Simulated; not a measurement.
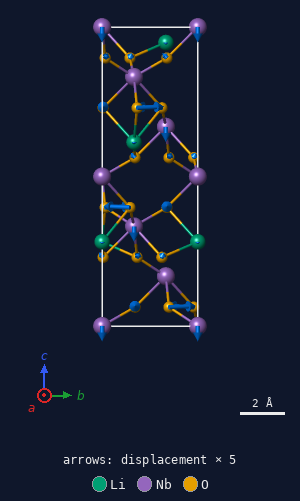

This is a relaxation of crystalline LiNb$_{2}$O$_{6}$ (set up in R3). The starting structure is drawn; blue arrows show the displacements (the part carried along by the change of the cell is left out), magnified 5 times.

The picture is a ball-and-stick view of the conventional cell (3 times the calculation's cell), seen along the a axis. Lengths and directions refer to the drawn axes.

Case: 1 of 2 Li taken out, relaxed.

The calculation used an electronic-structure code, DFT PBE+D3(BJ), scalar-relativistic, plane waves, PAW.

Input
```yaml
crystal:
  lattice:
    - [2.5660866412, 1.481530813, 4.6290640286]
    - [-2.5660866412, 1.481530813, 4.6290640286]
    - [0.0, -2.9630616261, 4.6290640286]
  atoms:
    - { symbol: Li, position: [0.2817721754, 0.2817721754, 0.2817721754] }
    - { symbol: Nb, position: [7.15063e-05, 7.15063e-05, 7.15063e-05] }
    - { symbol: Nb, position: [0.5000715063, 0.5000715063, 0.5000715063] }
    - { symbol: O, position: [0.1057520062, 0.3646878709, 0.7195314413] }
    - { symbol: O, position: [0.7195314413, 0.1057520062, 0.3646878709] }
    - { symbol: O, position: [0.3646878709, 0.7195314413, 0.1057520062] }
    - { symbol: O, position: [0.2195314413, 0.8646878709, 0.6057520062] }
    - { symbol: O, position: [0.8646878709, 0.6057520062, 0.2195314413] }
    - { symbol: O, position: [0.6057520062, 0.2195314413, 0.8646878709] }
basis:
  ecutwfc: 420
kpoints:
  mp_grid: { grid: [6, 6, 6] }
hamiltonian:
  xc: pbe
  dispersion: d3bj
scf:
  occupations: { method: gaussian, width: 0.1 }
output:
  forces: true
  stress: true
  eigenvalues: true
relax:
  adjacent_minimum: "off"
  f_tol: 0.025
  max_steps: 70
  cell: { stress_tol: 0.12 }
```

Command:
```bash
dft run input.yaml --threads 2 --pin off --max-ram 5120MiB --backend cpu --events-out ev --progress --plain --runs-dir out
```

**What did the optimiser do to the structure, and how much energy did it gain?**

The largest moves relative to the cell, 0.29 Å, are those of O4, O5 and O6. O6 goes along [−1 −1 0]. By element the largest moves are O 0.29 Å, Nb 0.14 Å, Li 0.02 Å. Cell: a = b 5.132 → 5.222 Å (+1.7 %), c 13.887 → 13.959 Å (+0.5 %). Volume +4.0 %. Near-neighbour distances that change, for instance: Nb2–O7 2.136 → 2.068 Å, Nb3–O4 2.136 → 2.078 Å, Nb2–O4 1.884 → 1.908 Å, Nb3–O7 1.884 → 1.903 Å. Among the angles between lasting bonds that change: Nb2–O5–Nb3 138.5° → 155.2°, O4–Nb3–O7 88.4° → 96.3°, O7–Nb2–O8 79.7° → 87.0°. The space group stays R3 (No. 146). Over 8 accepted moves (11 points after the start) the energy falls by 29.4 meV per atom. Largest force component: 0.57 eV/Å at the start, 0.016 eV/Å at the end. The pressure goes from −1.12 to 0.01 GPa. The line search rejected the trial step at point 3 of the run, counted from 0. The SCF was repeated twice at an unchanged geometry on a basis and grid sized afresh for the cell, which shifted the energy by 2.2 meV per atom at most.

Limits of the set-up: an odd number of electrons was run without spin polarisation, which fails if the electron would localise.

The PBE+D3(BJ) cell relaxation behind this (9 atoms in its input) took 1.7 min on 2 threads of Arm Neoverse V2, with a peak memory of 0.46 GiB. The host was shared with other jobs. The program was a development build.
